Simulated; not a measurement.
The coordinates of a crystal:

```xyz
15
Lattice="3.5569 0.0000 0.0000 -1.7784 3.0803 0.0000 0.0000 0.0000 28.3888" Properties=species:S:1:pos:R:3 pbc="T T T"
C     1.7784    1.0268    9.4629
Cl    0.0000    0.0000    6.4647
Cl    0.0000    2.0535   12.4612
Lu    0.0000    2.0535    8.1777
Lu    0.0000    0.0000   10.7482
C     0.0000    2.0535   18.9259
Cl    1.7784    1.0268   15.9277
Cl    0.0000    0.0000   21.9241
Lu    0.0000    0.0000   17.6407
Lu    1.7784    1.0268   20.2111
C     0.0000    0.0000    0.0000
Cl    0.0000    2.0535   25.3906
Cl    1.7784    1.0268    2.9982
Lu    1.7784    1.0268   27.1036
Lu    0.0000    2.0535    1.2852
```

Question: Summarise the structure in words.

Answer: Its composition is Lu2CCl2. The symmetry is that of R-3m (No. 166), on a rhombohedral (trigonal R) lattice. Cell content 6 Lu, 3 C, 6 Cl; Z = 3. Around each C lie six Lu in an octahedral arrangement at 2.42 Å. The Cl atoms are each bonded to three Lu in a trigonal pyramidal arrangement at 2.67 Å. Lu is surrounded by three C and three Cl in a distorted octahedral arrangement (2.42 Å to C, 2.67 Å to Cl). The contacts within bonding distance build Lu2CCl2 layers parallel to (001).

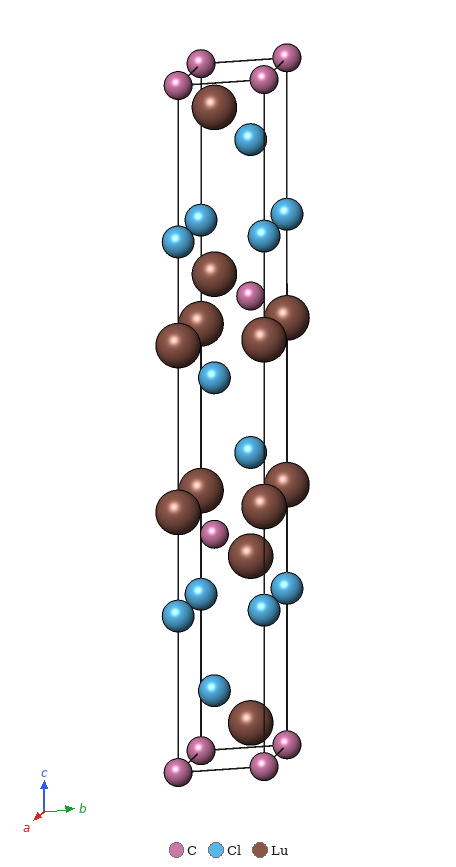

An orthographic spheres-only view of the structure, slightly off an axis. The lines enclose the conventional unit cell; boundary atoms appear with their images. Colours: lutetium brown, carbon pink, chlorine blue.

Its origin is a structure listed in the Materials Project. Atoms and cell were optimised with the program, DFT PBEsol, scalar-relativistic, plane waves, PAW.

Timing: the PBEsol cell relaxation behind this (5 atoms in its input) took 36 s on 8 threads of Arm Neoverse V2, with a peak memory of 0.72 GiB. The command was `dft run input.yaml --threads 8 --pin off --max-ram 14336MiB --backend cpu --events-out ev --progress --plain --runs-dir out`. The host was shared with other jobs. The program was a development build.
